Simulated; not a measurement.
Consider this structure.

```
CELL_PARAMETERS angstrom
2.51501 -0.00001 0.00000
1.25751 2.13535 0.00000
0.00000 0.00000 26.00154
ATOMIC_POSITIONS crystal
C 0.16528 0.16631 0.50000
C 0.49930 0.49827 0.50000
```

Summarise the structure in words.

The element is carbon. The cell holds two atoms. Around each C lie three C in a trigonal planar arrangement at 1.43 to 1.44 Å. The contacts within bonding distance build C layers parallel to (001).

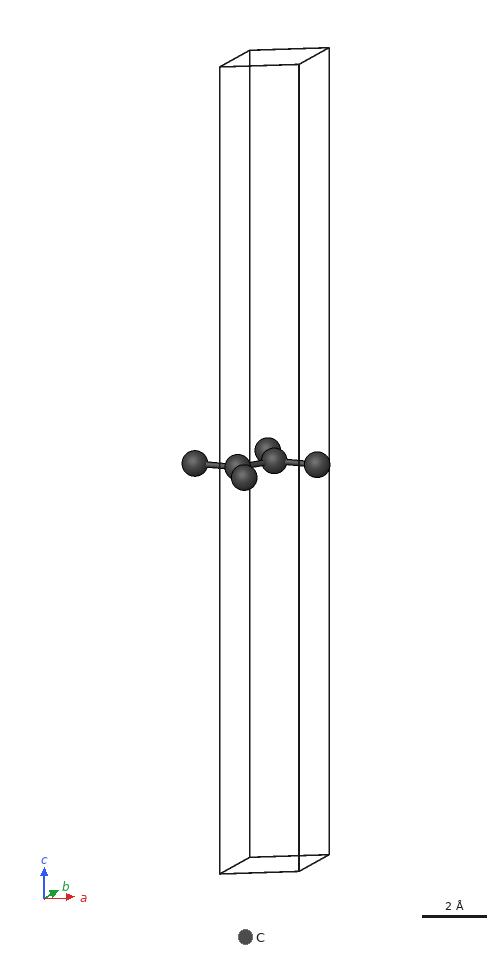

Ball-and-stick drawing of the structure, looking slightly off an axis. The edges of the simulation cell are marked. Neighbours across the faces are drawn wherever a bond reaches them.

The structure was taken from a structure based on an entry of the Materials Project, from which a slab or single sheet was cut. The cell was then strained or its atoms displaced on purpose. The atoms were relaxed in a fixed cell with DFT PBE+D3(BJ), scalar-relativistic, plane waves, PAW.

The PBE+D3(BJ) relaxation behind this (2 atoms in its input) needed 36 s on one thread (processor not recorded). The command was `dft run input.yaml --threads 1 --pin off --max-ram 3072MiB --backend cpu --events-out ev --progress --plain --runs-dir out`. The program was a development build.
